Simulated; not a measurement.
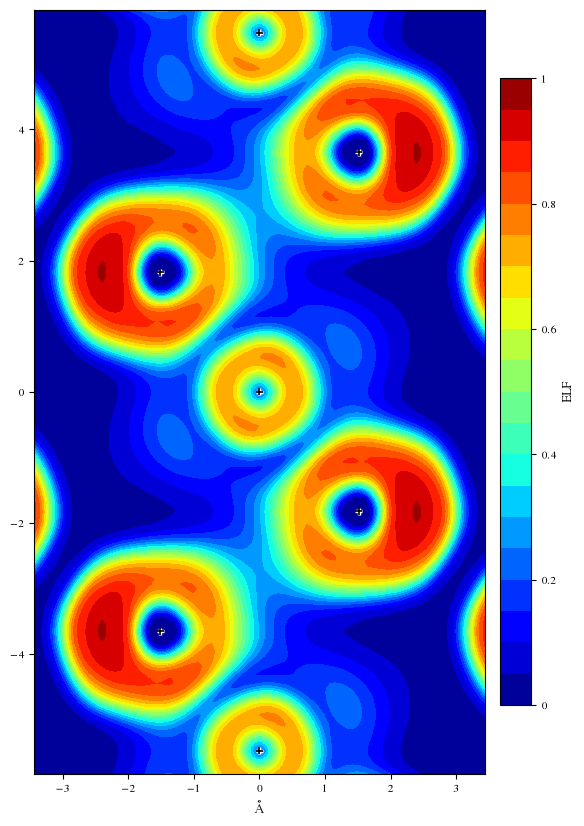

The electron localisation function on a plane through atoms (crosses mark nuclei in the plane).

Computed with Kohn-Sham DFT of a periodic cell, PBEsol, built-in PAW.

Candidates:
A. Ta, a = 2.90 Å, b = 2.90 Å, c = 5.17 Å, α = 90.00°, β = 90.00°, γ = 120.00°. Space group P6₃/mmc; a structure from a database of computed crystals, not necessarily the ambient phase; computed pressure about −7 GPa in this cell.
B. MoS$_{2}$, a = 3.16 Å, b = 3.16 Å, c = 6.18 Å, α = 90.00°, β = 90.00°, γ = 120.00°. Space group P-3m1; a structure from a database of computed crystals, not necessarily the ambient phase; not relaxed (largest force 1.1 eV/Å); computed pressure about 6 GPa in this cell.
C. CaP$_{2}$Ru$_{2}$, a = 4.05 Å, b = 4.05 Å, c = 9.93 Å, α = 90.00°, β = 90.00°, γ = 90.00°. Space group I4/mmm; a structure from a database of computed crystals, not necessarily the ambient phase; computed pressure about −3 GPa in this cell.

Which candidate gave the map?

Candidate B: MoS$_{2}$ on the (110) plane of the conventional cell, which holds Mo and S. Mo–S (2.37 Å): the ELF peaks at about 0.80 in the valence shell of S, 0.8 Å from its nucleus, and is about 0.40 at the midpoint.

Wall times: PBEsol single point (3 atoms), 5.2 s on one thread; PBEsol band structure (2 runs, 2 to 5 atoms), 4.6 to 24 s each on 1 to 2 threads. They ran on Arm Neoverse V2 or Intel Xeon at 2.3 GHz. The times give a sense of scale, and aren't a controlled comparison. The hosts were shared with other jobs. The program was a development build.
